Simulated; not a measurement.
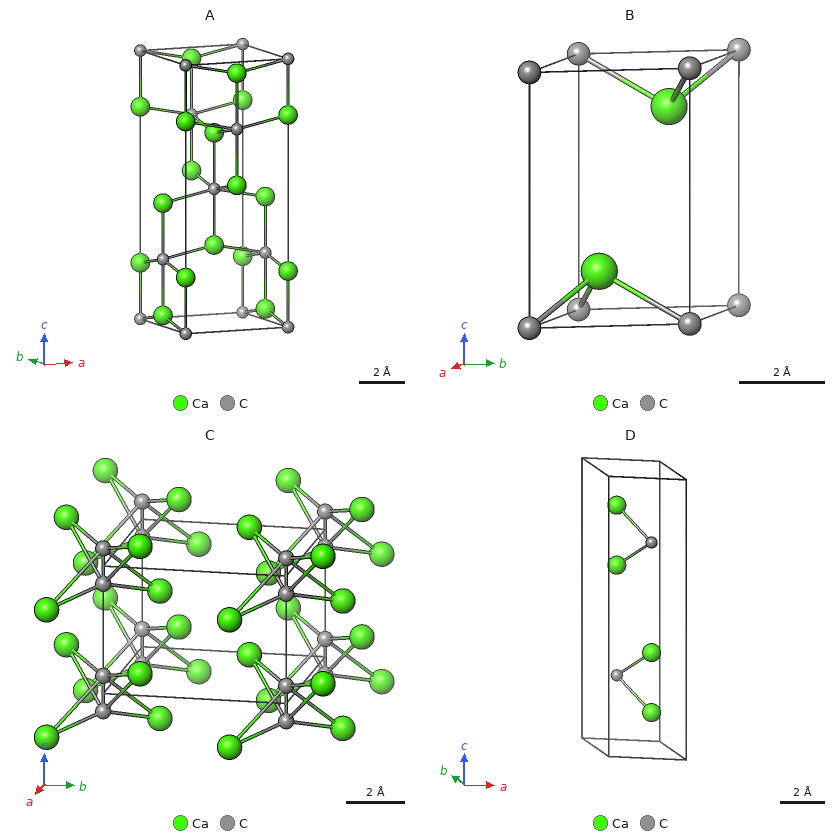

Four structures of Ca2C, each relaxed to rest (conventional cells in solid outline, small ones repeated, each panel with its own scale). Method: DFT PBE, scalar-relativistic, plane waves, PAW, without spin polarisation.

**Name the structure in each panel.**

A: 12 atoms a cell on a body-centred tetragonal lattice, I4_1/amd; B: 3 atoms a cell on a primitive hexagonal lattice, P-3m1; C: 6 atoms a cell on a primitive tetragonal lattice, P-42m; D: 6 atoms a cell on a primitive hexagonal lattice, P6_3/mmc.

**Which of these is lowest in energy, and how far above it do the others lie?**

C, then A (+105 meV/atom), B (+137 meV/atom) and D (+343 meV/atom), energies at zero smearing.

**Collect the results in a table.**

| panel | structure | E − E(lowest) (meV/atom) | volume (Å³/atom) | gap (eV) |
| --- | --- | --- | --- | --- |
| C | P-42m | 0 | 32.1 | metal |
| A | I4_1/amd | 105 | 25.9 | metal |
| B | P-3m1 | 137 | 27.1 | metal |
| D | P6_3/mmc | 343 | 25.9 | metal |

Some of these may be structure types tried for this composition rather than known phases, and the most stable form need not be among them. Gaps are taken on the k-mesh, the band path or extra points of each run.

Run times: 4 timed runs behind this (PBE cell relaxation; inputs of 3 to 6 atoms) took 18 to 67 s of wall time each, on one thread of Intel Xeon 6975P-C (Granite Rapids), where recorded. Some hosts were shared, so the times are rough. The program was a development build.
